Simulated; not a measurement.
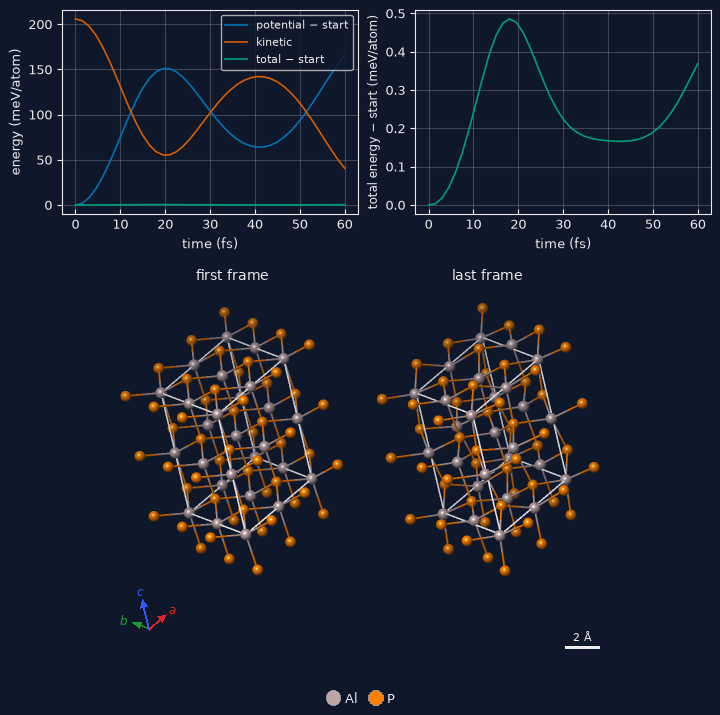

A Born-Oppenheimer molecular dynamics run of a 16-atom cell of AlP (built on the measured structure type), 60 fs long. A ball-and-stick model of the reduced simulation cell, seen slightly off an axis. Bonds to atoms that aren't drawn are left out. Lengths and directions refer to the drawn axes.

Level of theory: DFT, PBE, plane waves, PAW. Set-up: plane-wave cutoff 420 eV; k-point mesh 2 × 2 × 2; Fermi-Dirac smearing 0.146 eV; constant energy (NVE); velocities drawn for 1700 K; time step 1.5 fs.

The input:
```yaml
crystal:
  lattice:
    - [0.0, 5.4785215892, 5.4785215892]
    - [5.4785215892, 0.0, 5.4785215892]
    - [5.4785215892, 5.4785215892, 0.0]
  atoms:
    - { symbol: Al, position: [0.0, 0.0, 0.0] }
    - { symbol: P, position: [0.125, 0.125, 0.125] }
    - { symbol: Al, position: [0.0, 0.0, 0.5] }
    - { symbol: P, position: [0.125, 0.125, 0.625] }
    - { symbol: Al, position: [0.0, 0.5, 0.0] }
    - { symbol: P, position: [0.125, 0.625, 0.125] }
    - { symbol: Al, position: [0.0, 0.5, 0.5] }
    - { symbol: P, position: [0.125, 0.625, 0.625] }
    - { symbol: Al, position: [0.5, 0.0, 0.0] }
    - { symbol: P, position: [0.625, 0.125, 0.125] }
    - { symbol: Al, position: [0.5, 0.0, 0.5] }
    - { symbol: P, position: [0.625, 0.125, 0.625] }
    - { symbol: Al, position: [0.5, 0.5, 0.0] }
    - { symbol: P, position: [0.625, 0.625, 0.125] }
    - { symbol: Al, position: [0.5, 0.5, 0.5] }
    - { symbol: P, position: [0.625, 0.625, 0.625] }
kpoints:
  mp_grid: { grid: [2, 2, 2] }
hamiltonian:
  xc: pbe
scf:
  occupations: { method: fermi_dirac, width: 0.146 }
md:
  ensemble: nve
  temperature: 1700
  timestep: 1.5
  n_steps: 40
  initial_velocities: maxwell_boltzmann
  seed: 1992
```

Run as
```bash
dft run input.yaml --threads 4 --pin off --max-ram 3686MiB --backend cpu --events-out ev --progress --plain --runs-dir out
```

Is this trajectory numerically sound?

The total energy stays between 0 and 0.49 meV per atom of its start. A straight-line fit has a slope that amounts to +0.044 meV per atom over 60 fs (under 0.1 % of the mean kinetic energy), its mean offset in the second half is 0.2 %, and the ripple about the line is 0.3 % of the kinetic energy's fluctuation. With a drift under 2 % and a ripple under 7 %, the integration is accurate. The mean temperature in the second half is 910 K (standard deviation 255 K). The first frame carries almost no forces, so kinetic energy first flows into potential energy: the temperature drops from 1700 to 457 K within 19.5 fs, and without a thermostat its mean stays below the start. The potential energy still changes at the end, so equilibrium isn't shown. The potential energy in the second half lies on average 96.0 meV per atom above the first frame.

Cost: the PBE dynamics run behind this (16 atoms in its input) needed 52 s of wall time on 4 threads of Arm Neoverse V1, with a peak memory of 0.85 GiB. The host was shared with other jobs. The program was a development build.
